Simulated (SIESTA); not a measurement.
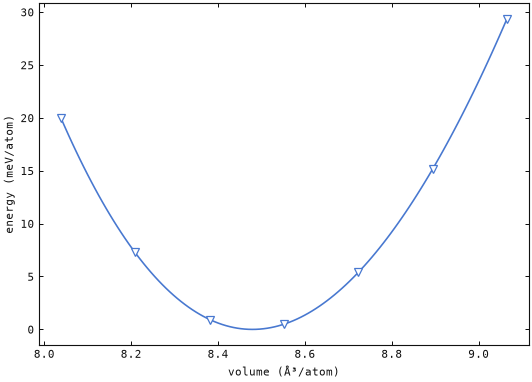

Method: DFT in numerical atomic orbitals with pseudopotentials, no spin polarisation; energies at scaled volumes of the given cell, shape and fractions fixed, counted from the fit's minimum, third-order Birch-Murnaghan fit (SIESTA 5.4.2). Level: PBEsol.

k mesh 10×10×8; occupations Fermi–Dirac; smearing width 0.05 eV; potentials PseudoDojo 0.4 standard, converted to PSML, two zetas on semicore shells; program settings basis DZP, mesh cutoff 800 Ry.

Cell as given: a = 3.029 Å, b = 3.029 Å, c = 3.228 Å, α = 90.00°, β = 90.00°, γ = 120.00°; 3 atoms.

Caption: Energy against volume for TiB₂, space group P6/mmm (No. 191).

A third-order Birch–Murnaghan fit gives V0 = 8.48 Å³/atom, B0 = 258 GPa and B′ = 3.6. The energy is 19.98 meV/atom at volume 8.0386 Å³/atom and 29.30 meV/atom at 9.0648 Å³/atom; the lowest computed point is at volume 8.5517 Å³/atom (0.48 meV/atom).

Caveats: mulliken charges mean little with such far-reaching orbitals; the atomic fractions, and in a volume scan the shape, are frozen while scaling, which makes layered, chain and framework solids too stiff.

A run of the PBEsol equation of state behind this (3 atoms in its input) took 18 min of wall time on one thread of Arm Neoverse V2. The host was shared, so the time is rough.
